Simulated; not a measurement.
CsFe₂As₂: geometry relaxation (part 2 of 2)

The same run, continued: CsFe₂As₂ (I4/mmm, 5 atoms in the cell); DFT PBEsol, scalar-relativistic, plane waves, PAW, spin-polarised; cutoff 420 eV, 14×14×14 k-mesh, Gaussian smearing of 0.1 eV, collinear spins. The structure derives from a Materials Project entry. It belongs to a series of runs on one base structure; here: volume × 0.97, shape and atoms relaxed.

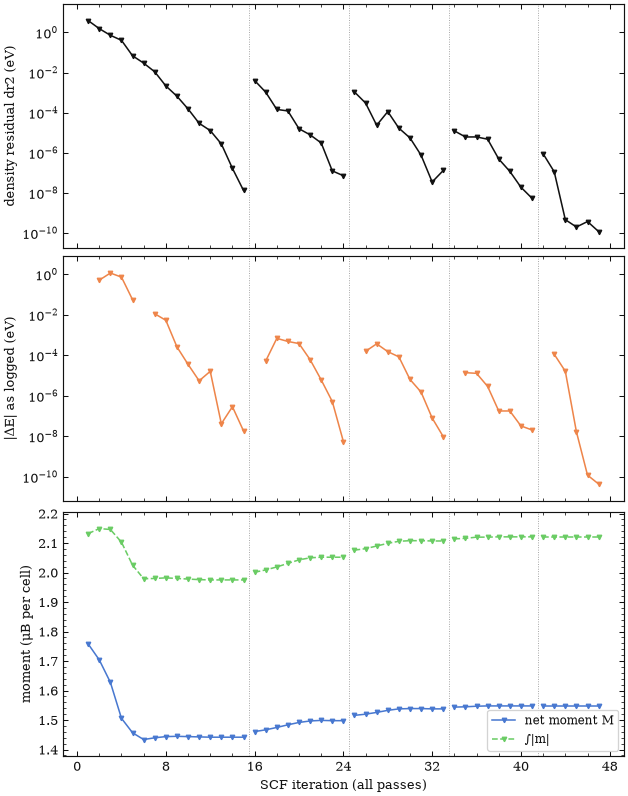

Fig. 1: Convergence of the self-consistent field: density residual dr2, size of the energy change and magnetic moment against the SCF iteration. The dotted lines part the SCF passes of the relaxation: geometry steps, rejected trials and re-solves on a re-selected basis. The 5 passes take 6 to 15 iterations each, 47 in all. The net moment goes from 1.8 to 1.5 μB per cell.

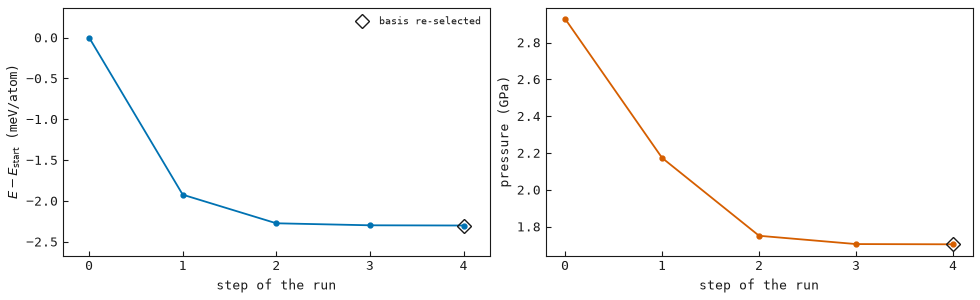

Fig. 2: Progress of the relaxation, step by step (the first geometry is step 0 here and step 1 in the log).

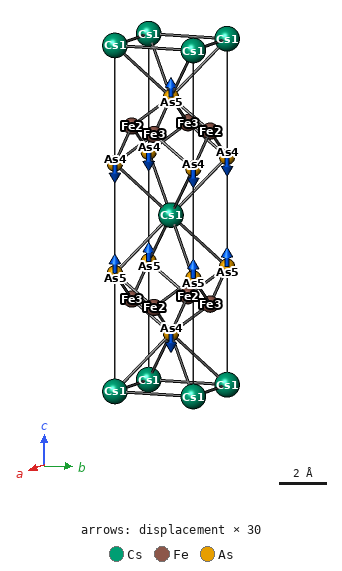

Fig. 3: The starting structure with the displacements (without the part carried along by the change of the cell) as blue arrows, magnified 30 times (ball-and-stick view of the cell 2 times as large as that of the calculation, set on its symmetry axes, seen slightly off an axis). The largest moves relative to the cell, 0.029 Å, are those of As4 and As5. Fe and Cs stay in place. The drawn cell changes at constant volume: a = b 3.663 → 3.671 Å (+0.2 %), c 15.015 → 14.954 Å (−0.4 %). Distances before and after: Cs1–As4 3.520 → 3.497 Å, Fe2–As4 2.288 → 2.305 Å, Cs1–Cs1 3.663 → 3.671 Å. The space group stays I4/mmm (No. 139). Over 3 geometry steps the energy falls by 2.3 meV per atom. The largest force component goes from 0.38 to 0.002 eV/Å. The pressure goes from 2.93 to 1.70 GPa. A last SCF at the same geometry on a re-selected plane-wave basis shifts the energy by next to nothing (0.0 meV per atom). (Atoms are counted from 1 in the order of the input.)

```
basis re-selected at this cell: Δ(F+E_penalty+E_count) = -1.291e-5 eV, ΔP = -0.001 GPa vs the last step (what re-selecting the basis moved, of the pressure what is left beyond the Pulay correction that the steps carried, after the strain that the cell walked since its last selection, with what the two solves' SCF thresholds leave and, on support functions, any second-order correction that the steps lacked; it is no measure of the basis error at this ecutwfc). This SCF's stress stands 5.96e-2 GPa from its target on what of the cell is left free (relax.cell.stress_tol is 1.00e-1 GPa) and its largest allowed force component is 1.98e-3 eV/Å (relax.f_tol is 1.00e-2 eV/Å): within both
SCF converged after 6 iterations
Magnetization: 1.5480 μB (36.2740 up, 34.7260 down)
Absolute magnetization: 2.1179 μB (∫|ρ↑−ρ↓|, with the PAW one-centre terms)
Spin contamination: 0.0611 ħ² per cell (⟨S²⟩ above its minimum at these occupations)
Per-site moments (μB) at R_I (Å): [(-0.015618137230352769, 1.4426154457547176), (0.8796369360983735, 0.9508176262091778), (0.8796369360983733, 0.9508176262091778), (-0.05698493496505486, 0.9508176262091778), (-0.056984934965055314, 0.950817626209178)]
Free energy (F): -24111.105917 eV
Harris-Foulkes:  -24111.105917 eV  (|F-HF|=1.16e-10)
Internal energy: -24111.084456 eV  (E = F + TS)
E sigma→0 (E₀):  -24111.095186 eV
Entropy (-TS):   -0.021461 eV (-4.292 meV/atom)
Fermi energy:    11.754484 eV
--- Per-component energies (eV) ---
  E_band       = -1043.465439
  E_kinetic    = 1065.148040
  E_local      = -13735.851488  (includes V_loc(G=0)·N_el)
  E_nonlocal   = -867.811008
  E_hartree    = 6622.202694
  E_xc         = -569.280323
  E_vxc        = -594.224014  (∫ρ·V_xc dr)
  E_paw        = -11239.420500  (= ΣΔE_a)
  E_vpaw       = -155.132766  (= ΣTr[D̂ρ^β])
  E_aug_tail   = 0.001704  (compensation charges beyond the density's cutoff)
  E_ewald      = -5388.508995
  E_core_change = 2.435421  (= ΣΔE_core)
  E_smearing   = -0.021461  (= −TS)
  E_closure    = 0.000000  (closes the sum)
  Σ components = -24111.105917   (vs F -24111.105917, Δ=0.00e0)
--- Forces (eV/Å), atoms counted from 1 ---
  atom   1  Cs    -0.00000000     0.00000000    -0.00000000
  atom   2  Fe    -0.00000000     0.00000000     0.00000000
  atom   3  Fe     0.00000000    -0.00000000     0.00000000
  atom   4  As     0.00000000     0.00000000    -0.00198231
  atom   5  As     0.00000000     0.00000000     0.00198231
  max |Σ_I F_I| component: 4.34e-19 eV/Å
--- Stress (GPa, compression-positive) ---
        1.674349       0.000000       0.000000
        0.000000       1.674349       0.000000
       -0.000000      -0.000000       1.763822
  P = ⅓ Tr σ = 1.7042 GPa (17.042 kbar)
--- Band table (eV; the first three rows and the last of 488) ---
  k-point 0 ↑: bands = ["-75.1848", "-75.1479", "-41.5524", "-41.5524", "-41.3951", "-41.3951", "-41.2352", "-41.1972", "-23.4398", "-23.4362", "-23.4206", "-23.4195", "-23.4175", "-23.4175", "-23.4169", "-23.4169", "-23.3942", "-23.3942", "-10.6345", "-0.6014", "0.2270", "3.0700", "3.4390", "3.4390", "6.8546", "7.6513", "8.2099", "8.2099", "8.7703", "9.7233", "9.7233", "10.7414", "10.8464", "11.3269", "11.8529", "11.8529", "12.3277", "13.1529", "13.9466", "14.7905", "15.0206", "15.0206", "15.8941", "17.5152"]
  k-point 1 ↑: bands = ["-75.1839", "-75.1488", "-41.5535", "-41.5439", "-41.4040", "-41.3943", "-41.2342", "-41.1981", "-23.4395", "-23.4360", "-23.4207", "-23.4197", "-23.4177", "-23.4175", "-23.4171", "-23.4169", "-23.3941", "-23.3940", "-10.6109", "-0.5343", "0.2851", "3.0471", "3.3079", "3.3349", "7.0103", "7.6935", "8.0862", "8.2508", "8.8363", "9.5042", "9.6988", "10.8093", "10.8230", "11.2660", "11.5640", "11.6045", "12.4924", "13.2574", "13.9450", "14.4539", "14.9936", "15.0338", "16.5742", "17.5785"]
  k-point 2 ↑: bands = ["-75.1813", "-75.1513", "-41.5565", "-41.5201", "-41.4290", "-41.3921", "-41.2315", "-41.2006", "-23.4385", "-23.4356", "-23.4208", "-23.4199", "-23.4182", "-23.4176", "-23.4174", "-23.4170", "-23.3937", "-23.3937", "-10.5445", "-0.3427", "0.4497", "2.9875", "3.0107", "3.0604", "7.3530", "7.8196", "7.8221", "8.3676", "8.9309", "8.9969", "9.6146", "10.7804", "10.9045", "11.0380", "11.1044", "11.2246", "12.6436", "13.2721", "13.6082", "13.9184", "15.4558", "15.5301", "17.2680", "17.2808"]
  k-point 243 ↓: bands = ["-74.1744", "-74.1361", "-40.5332", "-40.5332", "-40.3683", "-40.3683", "-40.3194", "-40.2797", "-23.4530", "-23.4492", "-23.4359", "-23.4348", "-23.4322", "-23.4322", "-23.4316", "-23.4316", "-23.4105", "-23.4104", "-10.6446", "-0.8888", "0.6793", "2.6983", "3.4289", "3.4289", "7.5001", "7.6756", "8.6599", "8.6599", "9.3129", "10.1170", "10.1170", "11.3198", "11.5108", "11.7587", "12.4886", "12.6369", "12.6369", "13.0467", "14.1347", "14.9196", "14.9196", "15.9339", "17.4285", "17.4358"]
--- Relaxed structure (4 steps of the walk, 4 accepted, 1 SCFs on fresh bases) ---
  F+E_penalty+E_count = -24111.10591677 eV   max|allowed force component| = 1.982e-3 eV/Å   (the final SCF, on the basis selected at the relaxed cell)
  cell:  # Å, volume = 100.7386 Å³
    - [-1.8352621930847304, 1.8352621930847304, 7.47720855018865]
    - [1.8352621930847304, -1.8352621930847304, 7.47720855018865]
    - [1.8352621930847304, 1.8352621930847304, -7.47720855018865]
  atoms:
    - { symbol: Cs, position: [-4.6213567538502327e-20, -4.621356753850163e-20, 7.784850324529158e-34] }
    - { symbol: Fe, position: [0.75, 0.24999999999999994, 0.49999999999999994] }
    - { symbol: Fe, position: [0.24999999999999994, 0.75, 0.49999999999999994] }
    - { symbol: As, position: [0.6567436126805923, 0.6567436126805923, 3.69265309554321e-34] }
    - { symbol: As, position: [0.3432563873194078, 0.3432563873194078, 7.969431451122908e-35] }
--- Löwdin populations: 5 sites ---
  site symbol       q [e]    m [muB]
     0     Cs      8.1851    -0.0117
     1     Fe     15.6527     0.9290
     2     Fe     15.6527     0.9290
     3     As     15.4458    -0.1310
     4     As     15.4458    -0.1310
  spilling = 0.008701 (of n_electrons = 71.000000)
```

**File populations.tsv**
```
# site	symbol	l	j	q_up	q_dn
# orbitals = lowdin
# n_electrons = 71.000000
# spilling = 0.008701
0	Cs	0_5S	-	0.949427	0.950562
0	Cs	0_6S	-	0.181288	0.187026
0	Cs	1_5P	-	2.956022	2.960809
1	Fe	0_3S	-	0.989087	0.989399
1	Fe	0_4S	-	0.280044	0.274160
1	Fe	1_3P	-	2.996314	2.996468
1	Fe	2_3D	-	4.025414	3.101827
2	Fe	0_3S	-	0.989087	0.989399
2	Fe	0_4S	-	0.280044	0.274160
2	Fe	1_3P	-	2.996314	2.996468
2	Fe	2_3D	-	4.025414	3.101827
3	As	0_4S	-	0.853012	0.849404
3	As	1_4P	-	1.805278	1.940155
3	As	2_3D	-	4.999131	4.998868
4	As	0_4S	-	0.853012	0.849404
4	As	1_4P	-	1.805278	1.940155
4	As	2_3D	-	4.999131	4.998868
```

**Trajectory as extended XYZ (Å, eV, eV/Å), 5 frames, from step=1 to step=5**
```
5
Lattice="-1.8316 1.8316 7.5074 1.8316 -1.8316 7.5074 1.8316 1.8316 -7.5074" Properties=species:S:1:pos:R:3:forces:R:3 step=1 energy=-24111.09441 pressure_GPa=2.93
Cs    0.0000    0.0000    0.0000    0.0000   0.0000   0.0000
Fe    0.0000    1.8316    3.7537    0.0000   0.0000   0.0000
Fe    1.8316    0.0000    3.7537    0.0000   0.0000   0.0000
As    0.0000    0.0000    9.8903    0.0000   0.0000  -0.3844
As    0.0000    0.0000    5.1246    0.0000   0.0000   0.3844
5
Lattice="-1.8356 1.8356 7.4742 1.8356 -1.8356 7.4742 1.8356 1.8356 -7.4742" Properties=species:S:1:pos:R:3:forces:R:3 step=2 energy=-24111.10403 pressure_GPa=2.17
Cs    0.0000    0.0000    0.0000    0.0000   0.0000   0.0000
Fe    0.0000    1.8356    3.7371    0.0000   0.0000   0.0000
Fe    1.8356    0.0000    3.7371    0.0000   0.0000   0.0000
As    0.0000    0.0000    9.8292    0.0000   0.0000  -0.1536
As    0.0000    0.0000    5.1192    0.0000   0.0000   0.1536
5
Lattice="-1.8363 1.8363 7.4689 1.8363 -1.8363 7.4689 1.8363 1.8363 -7.4689" Properties=species:S:1:pos:R:3:forces:R:3 step=3 energy=-24111.10578 pressure_GPa=1.75
Cs    0.0000    0.0000    0.0000    0.0000   0.0000   0.0000
Fe    0.0000    1.8363    3.7345    0.0000   0.0000   0.0000
Fe    1.8363    0.0000    3.7345    0.0000   0.0000   0.0000
As    0.0000    0.0000    9.8118    0.0000   0.0000  -0.0187
As    0.0000    0.0000    5.1261    0.0000   0.0000   0.0187
5
Lattice="-1.8353 1.8353 7.4772 1.8353 -1.8353 7.4772 1.8353 1.8353 -7.4772" Properties=species:S:1:pos:R:3:forces:R:3 step=4 energy=-24111.10590 pressure_GPa=1.71
Cs    0.0000    0.0000    0.0000    0.0000   0.0000   0.0000
Fe    0.0000    1.8353    3.7386    0.0000   0.0000   0.0000
Fe    1.8353    0.0000    3.7386    0.0000   0.0000   0.0000
As    0.0000    0.0000    9.8212    0.0000   0.0000  -0.0020
As    0.0000    0.0000    5.1332    0.0000   0.0000   0.0020
5
Lattice="-1.8353 1.8353 7.4772 1.8353 -1.8353 7.4772 1.8353 1.8353 -7.4772" Properties=species:S:1:pos:R:3:forces:R:3 step=5 energy=-24111.10592 pressure_GPa=1.70
Cs    0.0000    0.0000    0.0000    0.0000   0.0000   0.0000
Fe    0.0000    1.8353    3.7386    0.0000   0.0000   0.0000
Fe    1.8353    0.0000    3.7386    0.0000   0.0000   0.0000
As    0.0000    0.0000    9.8212    0.0000   0.0000  -0.0020
As    0.0000    0.0000    5.1332    0.0000   0.0000   0.0020
```

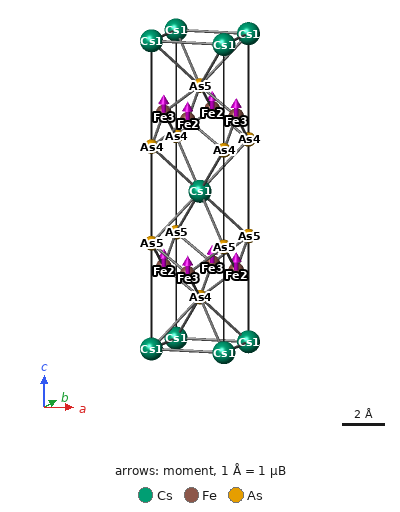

Fig. 4: Magnetic moments of the sites as pink arrows (ball-and-stick view of the cell 2 times as large as that of the calculation, set on its symmetry axes, seen slightly off an axis; atoms are numbered from 1 in the order of the input); small moments hardly show. The run is collinear, so the axis drawn is arbitrary. Site moments: Fe2, Fe3 (0.88 μB); As4, As5 (−0.06 μB). They are counted near the atoms and needn't add up to the moment of the cell.

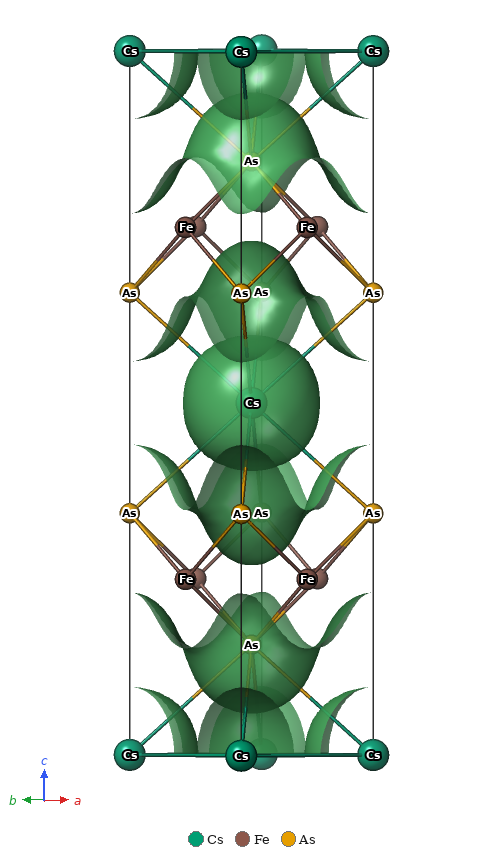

Fig. 5: Isosurface of the valence electron density at 0.15 e/Å³ (green), seen at an oblique angle. Sticks mark near contacts. The outline is the cell set on symmetry axes. At this value the density is joined into sheets; it holds about 95 % of the electrons treated as valence (semicore included). It is pinched off along the Cs–As (3.50 Å) and Cs–Cs (3.67 Å) contacts. On the grid the lowest density along these lines, outside the cores, is 0.57 e/Å³ (Fe–As, 2.31 Å), 0.1 e/Å³ (Cs–As, 3.50 Å) and 0.06 e/Å³ (Cs–Cs, 3.67 Å). The plotted fields are those of the smooth pseudo-waves, so they aren't physical inside the PAW spheres.

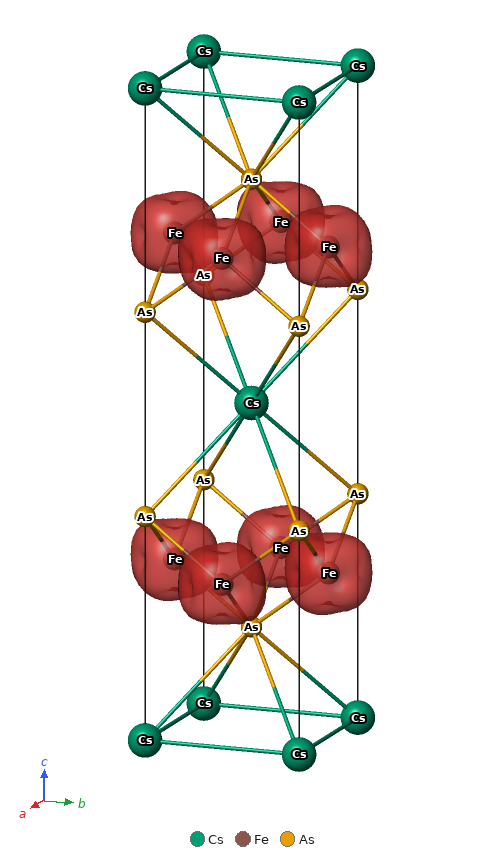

Fig. 6: Isosurface of the magnetisation density (up minus down) at +0.03 e/Å³ (red), seen slightly off an axis. Sticks mark near contacts. The outline is the cell set on symmetry axes. The cell of the calculation (5 atoms) carries 1.5 μB net.

The run was set up as follows.

**Input file**
```yaml
crystal:
  lattice:
    - [-1.8315656387, 1.8315656387, 7.5074207354]
    - [1.8315656387, -1.8315656387, 7.5074207354]
    - [1.8315656387, 1.8315656387, -7.5074207354]
  atoms:
    - { symbol: Cs, position: [0.0, 0.0, 0.0] }
    - { symbol: Fe, position: [0.75, 0.25, 0.5], spin: 0.95 }
    - { symbol: Fe, position: [0.25, 0.75, 0.5], spin: 0.95 }
    - { symbol: As, position: [0.6587001374, 0.6587001374, 0.0] }
    - { symbol: As, position: [0.3412998626, 0.3412998626, 0.0] }
basis:
  ecutwfc: 420
kpoints:
  mp_grid: { grid: [14, 14, 14] }
hamiltonian:
  xc: pbesol
scf:
  occupations: { method: gaussian, width: 0.1 }
output:
  forces: true
  stress: true
  eigenvalues: true
  populations: true
  write_density: true
  write_potential: true
  elf: true
  volumetric_format: npy
magnetization:
  spin_polarized: true
relax:
  adjacent_minimum: "off"
  f_tol: 0.01
  max_steps: 30
  cell: { stress_tol: 0.1, fix: [volume] }
```

Launch command:
```bash
dft run input.yaml --threads 2 --pin off --max-ram 5120MiB --backend cpu --events-out ev --progress --plain --runs-dir out
```

**Results in brief**

```json
{"quantity": "outcome", "value": "converged"}
{"quantity": "space group (tolerance 0.01 Å)", "value": "I4/mmm (139)"}
{"quantity": "electrons treated", "value": "71"}
{"quantity": "free energy", "value": "−24111.1059 eV"}
{"quantity": "Fermi energy", "value": "11.754 eV"}
{"quantity": "gap on the k-point mesh", "value": "none (metallic)"}
{"quantity": "net moment of the cell", "value": "1.55 μB"}
{"quantity": "integrated absolute moment", "value": "2.12 μB"}
{"quantity": "pressure", "value": "1.70 GPa"}
{"quantity": "final volume", "value": "100.74 Å³"}
{"quantity": "largest force (length of the vector) at the end", "value": "0.002 eV/Å"}
{"quantity": "final cell", "value": "a = 7.915 Å, b = 7.915 Å, c = 7.915 Å, α = 153.18°, β = 153.18°, γ = 38.29°"}
{"quantity": "hardware", "value": "2 threads of Oxide Virtual Turin-like (Zen 5), 32 GiB of memory available, shared host"}
{"quantity": "wall time", "value": "5.7 min (CPU time 11 min)"}
{"quantity": "peak memory", "value": "1.6 GiB"}
```
